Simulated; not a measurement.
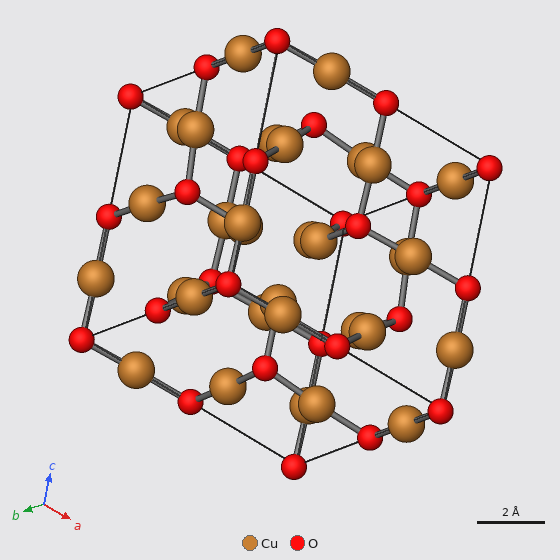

Shown here is a ball-and-stick view of the crystal, taken from a general direction. The parallelepiped is the supercell. The host is Cu2O, in a cell of 24 sites, and the cell carries a charge of +1.

**What imperfection does the supercell contain?**

An oxygen vacancy. Around the empty site lie four Cu at about 1.5 Å.

Method used: DFT PBE, scalar-relativistic, plane waves, PAW. It ran with plane-wave cutoff 420 eV, Brillouin-zone sampling on a 3×3×3 mesh, Gaussian smearing of 0.02 eV, collinear spins.

**Is there a net spin in the supercell?**

No net moment in this solution.

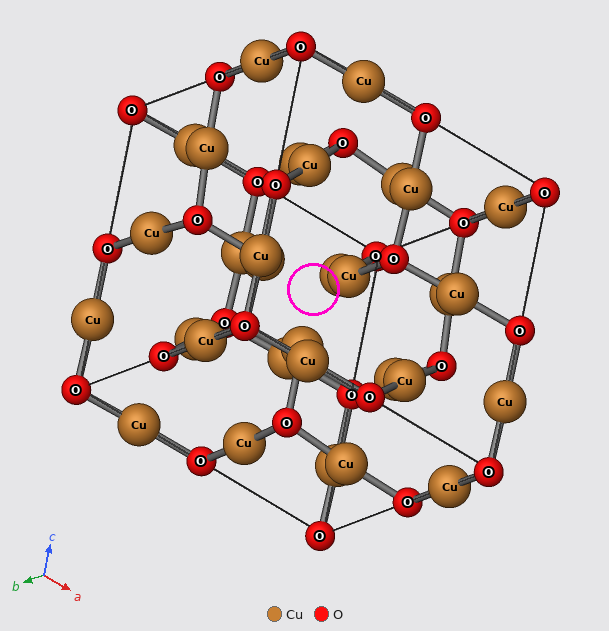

The same cell with a ring at the defect's site.

The atoms were relaxed in the host's cell with DFT PBE, scalar-relativistic, plane waves, PAW.

Time and hardware: the PBE relaxation behind this (23 atoms in its input) took 2 min of wall time on 4 threads of Arm Neoverse V1, with a peak memory of 1.7 GiB. The machine was shared, so the time is rough. The program was a development build.
